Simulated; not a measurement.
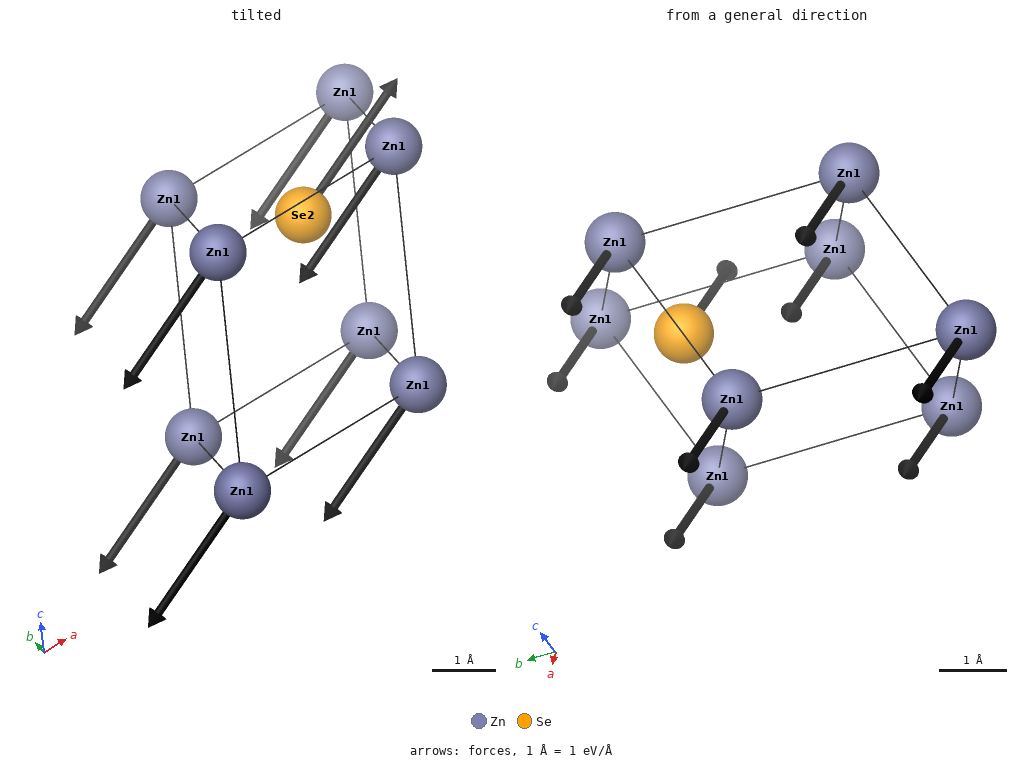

The crystal in a spheres-only representation, seen slightly off an axis and from a general direction. The simulation cell is outlined; an atom on or near a face, edge or corner is repeated at each equivalent position. The arrows are the computed forces on the atoms.

System: ZnSe. Method: DFT PBE, scalar-relativistic, plane waves, PAW; a cutoff energy of 420 eV, an 8×8×8 mesh of k-points, Gaussian smearing of 0.05 eV, no spin polarisation.

Are the forces small enough to call this converged?

Answer. No. The atoms still feel forces of up to about 2.2 eV/Å, far above a usual threshold of 0.01 to 0.03 eV/Å.

Which atom is furthest from force balance?

Answer. Zn1 and Se2, about 2.2 eV/Å.

The structure was taken from a structure as deposited in the Crystallography Open Database. The cell was then strained or its atoms displaced on purpose. The program was used for an electronic-structure calculation on it.

The PBE single point behind this (2 atoms in its input) needed 3.1 s of wall time on one thread of Intel Xeon 6975P-C (Granite Rapids), with a peak memory of 0.4 GiB. The host was shared, and the program was a development build.
